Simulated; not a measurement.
**Geometry relaxation, with input and output: TlSbS2 (part 3 of 3)**

TlSbS2 (8 atoms in the cell); DFT PBE+D3(BJ), scalar-relativistic, plane waves, PAW, no spin polarisation; cutoff 420 eV, 4×4×4 k-mesh, Gaussian smearing of 0.02 eV. The structure derives from a Materials Project entry.

Geometry of the input (Å; fractional positions):
```
6.3509  0.0000  0.0000
0.1350  6.4757  0.0000
2.4906  2.8083  5.9439
Tl 0.8706  0.6140  0.7437
Tl 0.1294  0.3860  0.2563
Sb 0.4093  0.0858  0.7511
Sb 0.5907  0.9142  0.2489
S  0.7823  0.0919  0.7903
S  0.2177  0.9081  0.2097
S  0.3711  0.7211  0.7300
S  0.6289  0.2789  0.2700
```

```
basis re-selected at this cell: Δ(F+E_penalty+E_count) = +8.548e-4 eV, ΔP = -0.003 GPa vs the last step (what re-selecting the basis moved, of the pressure what is left beyond the Pulay correction that the steps carried, after the strain that the cell walked since its last selection, with what the two solves' SCF thresholds leave and, on support functions, any second-order correction that the steps lacked; it is no measure of the basis error at this ecutwfc). This SCF's stress stands 5.06e-2 GPa from its target on what of the cell is left free (relax.cell.stress_tol is 1.00e-1 GPa) and its largest allowed force component is 6.03e-3 eV/Å (relax.f_tol is 2.00e-2 eV/Å): within both
dispersion: the relaxed geometry stands within reach of a switch of an atom's C6, across which e_disp changes (each atom's share, over what another start of this relaxation can change, counted as every distance, since the cell relaxes too: site 0 (Tl), some 0.07 eV, crossed with farther neighbours; site 0 (Tl), some 0.03 eV, crossed with nearer neighbours; site 1 (Tl), some 0.07 eV, crossed with farther neighbours; site 1 (Tl), some 0.03 eV, crossed with nearer neighbours; some 0.13 eV in sum): a start on the other side of the switch can end at another minimum, lower or higher, and the walk did not compare the two: the deck asks for no search across the switch (relax.adjacent_minimum is not search) (hamiltonian.dispersion, Limitations)
SCF converged after 5 iterations
Free energy (F): -39470.689248 eV
Harris-Foulkes:  -39470.689248 eV  (|F-HF|=2.18e-11)
Internal energy: -39470.689248 eV  (E = F + TS)
E sigma→0 (E₀):  -39470.689248 eV
Fermi energy:    6.406564 eV
--- Per-component energies (eV) ---
  E_band       = -525.101315
  E_kinetic    = 1499.445292
  E_local      = -6514.974467  (includes V_loc(G=0)·N_el)
  E_nonlocal   = 1474.678624
  E_hartree    = 2692.822807
  E_xc         = -1125.458787
  E_vxc        = -823.562549  (∫ρ·V_xc dr)
  E_paw        = -31875.472761  (= ΣΔE_a)
  E_vpaw       = -1546.333890  (= ΣTr[D̂ρ^β])
  E_aug_tail   = 0.000070  (compensation charges beyond the density's cutoff)
  E_ewald      = -5619.227918
  E_disp       = -2.502107  (pairwise vdW)
  E_smearing   = -0.000000  (= −TS)
  E_closure    = 0.000000  (closes the sum)
  Σ components = -39470.689248   (vs F -39470.689248, Δ=0.00e0)
--- Forces (eV/Å), atoms counted from 1 ---
  atom   1  Tl     0.00602706     0.00176347    -0.00338866
  atom   2  Tl    -0.00602706    -0.00176347     0.00338866
  atom   3  Sb    -0.00362636     0.00268862    -0.00515434
  atom   4  Sb     0.00362636    -0.00268862     0.00515434
  atom   5  S     -0.00023321    -0.00097810     0.00224946
  atom   6  S      0.00023321     0.00097810    -0.00224946
  atom   7  S     -0.00579734    -0.00428981     0.00154658
  atom   8  S      0.00579734     0.00428981    -0.00154658
  max |Σ_I F_I| component: 0.00e0 eV/Å
--- Stress (GPa, compression-positive) ---
       -0.041346      -0.022062      -0.000400
       -0.022062       0.004207       0.012606
       -0.000400       0.012606       0.019650
  P = ⅓ Tr σ = -0.0058 GPa (-0.058 kbar)
--- Band table (eV; the first three rows and the last of 36) ---
  k-point 0: bands = ["-23.2841", "-23.2776", "-23.2768", "-23.2706", "-23.2227", "-23.2190", "-23.2163", "-23.2117", "-23.1767", "-23.1753", "-7.7308", "-6.1125", "-6.1066", "-6.0422", "-4.6032", "-4.5930", "-4.5789", "-4.5563", "-4.5540", "-4.5273", "-4.5108", "-4.4719", "-4.4585", "-4.4327", "-3.0133", "-1.4585", "0.9213", "1.1997", "1.6312", "1.6374", "2.1996", "2.5336", "2.6583", "3.6738", "3.8707", "3.9451", "4.0630", "4.7478", "5.1815", "5.4288", "7.9178", "8.0521", "9.1527", "9.3982", "9.5357", "9.8636", "10.3904", "10.4167"]
  k-point 1: bands = ["-23.2835", "-23.2780", "-23.2765", "-23.2716", "-23.2224", "-23.2191", "-23.2157", "-23.2123", "-23.1766", "-23.1752", "-7.5908", "-6.5750", "-6.0602", "-5.8715", "-4.6134", "-4.6045", "-4.5682", "-4.5543", "-4.5423", "-4.5332", "-4.5222", "-4.5073", "-4.4545", "-4.4285", "-2.6792", "-1.5354", "0.7400", "1.2297", "1.3922", "1.8525", "2.3102", "2.6953", "2.8430", "3.4809", "3.7099", "4.0005", "4.2920", "4.4542", "4.9578", "5.1450", "8.4653", "8.7138", "9.0245", "9.5290", "9.7089", "9.8030", "10.1122", "10.3785"]
  k-point 2: bands = ["-23.2825", "-23.2794", "-23.2746", "-23.2735", "-23.2221", "-23.2192", "-23.2148", "-23.2132", "-23.1765", "-23.1752", "-7.3244", "-6.9814", "-6.0136", "-5.8855", "-4.6205", "-4.6128", "-4.5668", "-4.5539", "-4.5503", "-4.5418", "-4.5208", "-4.5099", "-4.4513", "-4.4304", "-2.0941", "-1.8979", "0.8877", "1.2833", "1.4230", "1.6089", "2.1035", "2.3268", "3.3011", "3.3355", "3.8329", "4.0553", "4.3077", "4.5333", "4.9897", "5.1608", "8.1542", "8.8877", "9.0643", "9.2071", "9.3810", "9.6477", "10.2082", "10.5196"]
  k-point 35: bands = ["-23.2825", "-23.2793", "-23.2745", "-23.2735", "-23.2222", "-23.2185", "-23.2153", "-23.2132", "-23.1766", "-23.1751", "-7.2039", "-6.8964", "-6.0569", "-5.8782", "-4.6301", "-4.6268", "-4.5640", "-4.5512", "-4.5510", "-4.5436", "-4.5407", "-4.5262", "-4.5087", "-4.4951", "-2.4237", "-2.3173", "0.4093", "0.4664", "1.9998", "2.2040", "2.4551", "2.7175", "4.1585", "4.1709", "4.2370", "4.5965", "4.7493", "4.8635", "5.6221", "5.7227", "7.1648", "7.4231", "7.9496", "8.1724", "8.6439", "9.0821", "9.4497", "9.7370"]
--- Relaxed structure (11 steps of the walk, 11 accepted, 1 SCFs on fresh bases) ---
  F+E_penalty+E_count = -39470.68924771 eV   max|allowed force component| = 6.027e-3 eV/Å   (the final SCF, on the basis selected at the relaxed cell)
  cell:  # Å, volume = 235.7802 Å³
    - [6.32886941770844, 0.212746280483266, -0.27441549766796314]
    - [0.3514604846313963, 6.3176847097295195, 0.1291099306542554]
    - [2.3192411980465897, 2.9451135915866438, 5.873013644107528]
  atoms:
    - { symbol: Tl, position: [0.8736990711699177, 0.6127488781967765, 0.7337524771661451] }
    - { symbol: Tl, position: [0.12630092883008237, 0.38725112180322335, 0.2662475228338548] }
    - { symbol: Sb, position: [0.40788565058939874, 0.10995068414402032, 0.7381845350855836] }
    - { symbol: Sb, position: [0.5921143494106013, 0.8900493158559797, 0.2618154649144164] }
    - { symbol: S, position: [0.7707308251267613, 0.07380836067860247, 0.8123933579617231] }
    - { symbol: S, position: [0.22926917487323878, 0.9261916393213971, 0.18760664203827662] }
    - { symbol: S, position: [0.361689161992246, 0.7325748507581935, 0.7326339376513872] }
    - { symbol: S, position: [0.638310838007754, 0.26742514924180666, 0.2673660623486131] }
```

Trajectory as extended XYZ (Å, eV, eV/Å), 12 frames, from step=1 to step=12:
```
8
Lattice="6.3509 0.0000 0.0000 0.1350 6.4757 0.0000 2.4906 2.8083 5.9439" Properties=species:S:1:pos:R:3:forces:R:3 step=1 energy=-39470.63370 pressure_GPa=-0.68
Tl    7.4645    6.0647    4.4203   -0.0069   0.0157  -0.0244
Tl    1.5121    3.2193    1.5236    0.0069  -0.0157   0.0244
Sb    4.4817    2.6648    4.4645   -0.0188   0.0768   0.0137
Sb    4.4948    6.6192    1.4794    0.0188  -0.0768  -0.0137
S     6.9492    2.8147    4.6975   -0.0567   0.0141   0.1228
S     2.0274    6.4693    1.2464    0.0567  -0.0141  -0.1228
S     4.2727    6.7199    4.3392   -0.0093   0.0163  -0.0640
S     4.7039    2.5641    1.6047    0.0093  -0.0163   0.0640
8
Lattice="6.2748 0.0334 -0.0381 0.1675 6.3954 -0.0147 2.4399 2.7735 5.8629" Properties=species:S:1:pos:R:3:forces:R:3 step=2 energy=-39470.65151 pressure_GPa=0.92
Tl    7.3605    6.0381    4.3045    0.0106  -0.0038  -0.0305
Tl    1.5216    3.1643    1.5056   -0.0106   0.0038   0.0305
Sb    4.3520    2.7294    4.3666    0.0566  -0.0128   0.0245
Sb    4.5300    6.4730    1.4435   -0.0566   0.0128  -0.0245
S     6.8132    2.8358    4.6351    0.0636   0.0188  -0.0024
S     2.0689    6.3665    1.1750   -0.0636  -0.0188   0.0024
S     4.1986    6.7009    4.2357   -0.0671  -0.0170  -0.0357
S     4.6835    2.5015    1.5745    0.0671   0.0170   0.0357
8
Lattice="6.3020 0.0509 -0.0614 0.1858 6.4173 -0.0201 2.4365 2.7852 5.8765" Properties=species:S:1:pos:R:3:forces:R:3 step=3 energy=-39470.66898 pressure_GPa=0.12
Tl    7.4006    6.0712    4.2876   -0.0034   0.0077  -0.0111
Tl    1.5237    3.1822    1.5074    0.0034  -0.0077   0.0111
Sb    4.3820    2.7315    4.3709    0.0177  -0.0049  -0.0028
Sb    4.5422    6.5219    1.4241   -0.0177   0.0049   0.0028
S     6.8463    2.8580    4.6276    0.0037  -0.0060   0.0183
S     2.0780    6.3954    1.1674   -0.0037   0.0060  -0.0183
S     4.2221    6.7259    4.2336   -0.0244  -0.0012  -0.0105
S     4.7022    2.5276    1.5613    0.0244   0.0012   0.0105
8
Lattice="6.2742 0.1298 -0.1088 0.2658 6.3999 0.0105 2.4161 2.8369 5.8949" Properties=species:S:1:pos:R:3:forces:R:3 step=4 energy=-39470.67832 pressure_GPa=0.02
Tl    7.4047    6.1497    4.2611    0.0005   0.0026   0.0066
Tl    1.5514    3.2170    1.5355   -0.0005  -0.0026  -0.0066
Sb    4.3671    2.8193    4.3601   -0.0389   0.0186  -0.0220
Sb    4.5890    6.5474    1.4365    0.0389  -0.0186   0.0220
S     6.8294    2.9359    4.6369    0.0058  -0.0343   0.0346
S     2.1267    6.4307    1.1598   -0.0058   0.0343  -0.0346
S     4.2299    6.8072    4.2598    0.0179  -0.0292   0.0004
S     4.7262    2.5594    1.5368   -0.0179   0.0292  -0.0004
8
Lattice="6.2644 0.1910 -0.1732 0.3279 6.3773 0.0297 2.3791 2.8694 5.8848" Properties=species:S:1:pos:R:3:forces:R:3 step=5 energy=-39470.68420 pressure_GPa=0.01
Tl    7.4207    6.1860    4.1902   -0.0085   0.0081   0.0282
Tl    1.5507    3.2517    1.5511    0.0085  -0.0081  -0.0282
Sb    4.3354    2.8732    4.3147   -0.0339   0.0199  -0.0124
Sb    4.6361    6.5645    1.4266    0.0339  -0.0199   0.0124
S     6.7966    2.9756    4.6094   -0.0008  -0.0342   0.0095
S     2.1748    6.4621    1.1320    0.0008   0.0342  -0.0095
S     4.2424    6.8396    4.2488    0.0385  -0.0006   0.0088
S     4.7290    2.5981    1.4926   -0.0385   0.0006  -0.0088
8
Lattice="6.2698 0.2247 -0.2223 0.3624 6.3585 0.0528 2.3502 2.8963 5.8791" Properties=species:S:1:pos:R:3:forces:R:3 step=6 energy=-39470.68700 pressure_GPa=-0.08
Tl    7.4469    6.2105    4.1539   -0.0213   0.0067   0.0266
Tl    1.5355    3.2691    1.5557    0.0213  -0.0067  -0.0266
Sb    4.3143    2.9180    4.2823   -0.0047  -0.0105  -0.0168
Sb    4.6681    6.5616    1.4273    0.0047   0.0105   0.0168
S     6.7749    3.0010    4.5858    0.0052  -0.0112  -0.0019
S     2.2075    6.4786    1.1238   -0.0052   0.0112   0.0019
S     4.2636    6.8639    4.2470    0.0200  -0.0053   0.0210
S     4.7188    2.6157    1.4626   -0.0200   0.0053  -0.0210
8
Lattice="6.2933 0.2243 -0.2366 0.3624 6.3324 0.1089 2.3458 2.9366 5.8925" Properties=species:S:1:pos:R:3:forces:R:3 step=7 energy=-39470.68763 pressure_GPa=0.12
Tl    7.4665    6.2112    4.1931   -0.0060  -0.0124  -0.0224
Tl    1.5350    3.2820    1.5716    0.0060   0.0124   0.0224
Sb    4.3430    2.9411    4.2677   -0.0113   0.0163   0.0301
Sb    4.6586    6.5521    1.4970    0.0113  -0.0163  -0.0301
S     6.7972    3.0006    4.6076   -0.0013   0.0238   0.0006
S     2.2043    6.4926    1.1571    0.0013  -0.0238  -0.0006
S     4.2787    6.8597    4.3111   -0.0003   0.0296  -0.0188
S     4.7228    2.6335    1.4537    0.0003  -0.0296   0.0188
8
Lattice="6.2931 0.2257 -0.2427 0.3639 6.3370 0.0945 2.3406 2.9261 5.8833" Properties=species:S:1:pos:R:3:forces:R:3 step=8 energy=-39470.68915 pressure_GPa=0.00
Tl    7.4588    6.2152    4.1678   -0.0067  -0.0047  -0.0005
Tl    1.5388    3.2736    1.5674    0.0067   0.0047   0.0005
Sb    4.3291    2.9416    4.2639    0.0009  -0.0039   0.0086
Sb    4.6685    6.5473    1.4712   -0.0009   0.0039  -0.0086
S     6.7860    3.0069    4.5898    0.0028   0.0125   0.0017
S     2.2116    6.4820    1.1454   -0.0028  -0.0125  -0.0017
S     4.2716    6.8654    4.2859   -0.0024   0.0069  -0.0002
S     4.7260    2.6234    1.4493    0.0024  -0.0069   0.0002
8
Lattice="6.3014 0.2237 -0.2504 0.3620 6.3337 0.0985 2.3358 2.9277 5.8782" Properties=species:S:1:pos:R:3:forces:R:3 step=9 energy=-39470.68953 pressure_GPa=-0.01
Tl    7.4560    6.2160    4.1584   -0.0025  -0.0026   0.0016
Tl    1.5432    3.2690    1.5679    0.0025   0.0026  -0.0016
Sb    4.3288    2.9438    4.2568    0.0016  -0.0034   0.0015
Sb    4.6705    6.5413    1.4695   -0.0016   0.0034  -0.0015
S     6.7862    3.0107    4.5808   -0.0008   0.0082   0.0017
S     2.2131    6.4744    1.1454    0.0008  -0.0082  -0.0017
S     4.2667    6.8652    4.2825   -0.0047   0.0006   0.0037
S     4.7325    2.6199    1.4438    0.0047  -0.0006  -0.0037
8
Lattice="6.3209 0.2179 -0.2672 0.3565 6.3225 0.1170 2.3251 2.9379 5.8729" Properties=species:S:1:pos:R:3:forces:R:3 step=10 energy=-39470.68996 pressure_GPa=-0.01
Tl    7.4494    6.2178    4.1478    0.0072   0.0012   0.0006
Tl    1.5531    3.2605    1.5749   -0.0072  -0.0012  -0.0006
Sb    4.3292    2.9521    4.2420    0.0052  -0.0015   0.0025
Sb    4.6732    6.5262    1.4806   -0.0052   0.0015  -0.0025
S     6.7857    3.0200    4.5702    0.0026   0.0009   0.0020
S     2.2167    6.4583    1.1524   -0.0026  -0.0009  -0.0020
S     4.2534    6.8637    4.2906   -0.0072  -0.0042  -0.0032
S     4.7490    2.6146    1.4320    0.0072   0.0042   0.0032
8
Lattice="6.3289 0.2127 -0.2744 0.3515 6.3177 0.1291 2.3192 2.9451 5.8730" Properties=species:S:1:pos:R:3:forces:R:3 step=11 energy=-39470.69010 pressure_GPa=-0.00
Tl    7.4466    6.2180    4.1487    0.0060   0.0018  -0.0034
Tl    1.5529    3.2575    1.5790   -0.0060  -0.0018   0.0034
Sb    4.3321    2.9554    4.2376   -0.0037   0.0027  -0.0052
Sb    4.6674    6.5201    1.4901    0.0037  -0.0027   0.0052
S     6.7879    3.0229    4.5692   -0.0003  -0.0010   0.0023
S     2.2116    6.4527    1.1585    0.0003   0.0010  -0.0023
S     4.2457    6.8628    4.2981   -0.0058  -0.0043   0.0016
S     4.7539    2.6127    1.4296    0.0058   0.0043  -0.0016
8
Lattice="6.3289 0.2127 -0.2744 0.3515 6.3177 0.1291 2.3192 2.9451 5.8730" Properties=species:S:1:pos:R:3:forces:R:3 step=12 energy=-39470.68925 pressure_GPa=-0.01
Tl    7.4466    6.2180    4.1487    0.0060   0.0018  -0.0034
Tl    1.5529    3.2575    1.5790   -0.0060  -0.0018   0.0034
Sb    4.3321    2.9554    4.2376   -0.0036   0.0027  -0.0052
Sb    4.6674    6.5201    1.4901    0.0036  -0.0027   0.0052
S     6.7879    3.0229    4.5692   -0.0002  -0.0010   0.0022
S     2.2116    6.4527    1.1585    0.0002   0.0010  -0.0022
S     4.2457    6.8628    4.2981   -0.0058  -0.0043   0.0015
S     4.7539    2.6127    1.4296    0.0058   0.0043  -0.0015
```

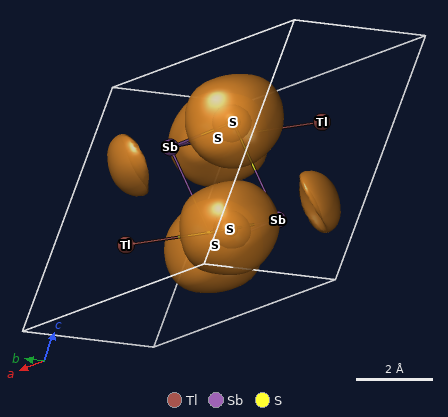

**Figure 1.** Isosurface of the electron localisation function at 0.65 (orange), seen at an oblique angle. Core shells and regions of very low density are left out. Sticks mark near contacts. The outline is the cell set on symmetry axes. Profiles from the grid: Sb–S (2.45 Å): the ELF is about 0.60 at the midpoint. In a PAW calculation such maps are meaningful between the atoms, not at the nuclei.

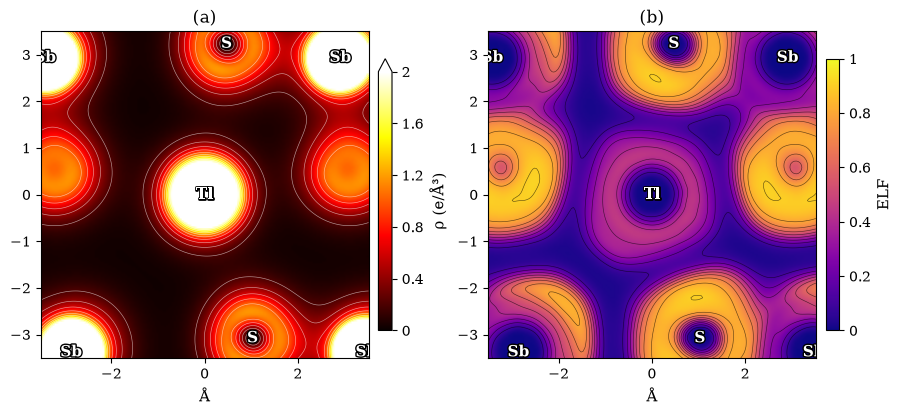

**Figure 2.** (a) valence pseudo-density; (b) ELF on the (001) plane of the conventional cell. The section cuts through Tl, Sb and S sites. Sb–S (2.45 Å): ρ is about 0.58 e/Å³ halfway; the ELF is about 0.60 at the midpoint. Away from the nuclei the density in this plane falls to 0.02 e/Å³ at its lowest.

The PBE+D3(BJ) cell relaxation behind this (8 atoms in its input) took 2.2 min (wall time) on 2 threads of Arm Neoverse V2, with a peak memory of 0.71 GiB. Command: `dft run input.yaml --threads 2 --pin off --max-ram 5120MiB --backend cpu --events-out ev --progress --plain --runs-dir out`. The host was shared, so the time is rough. The program was a development build.
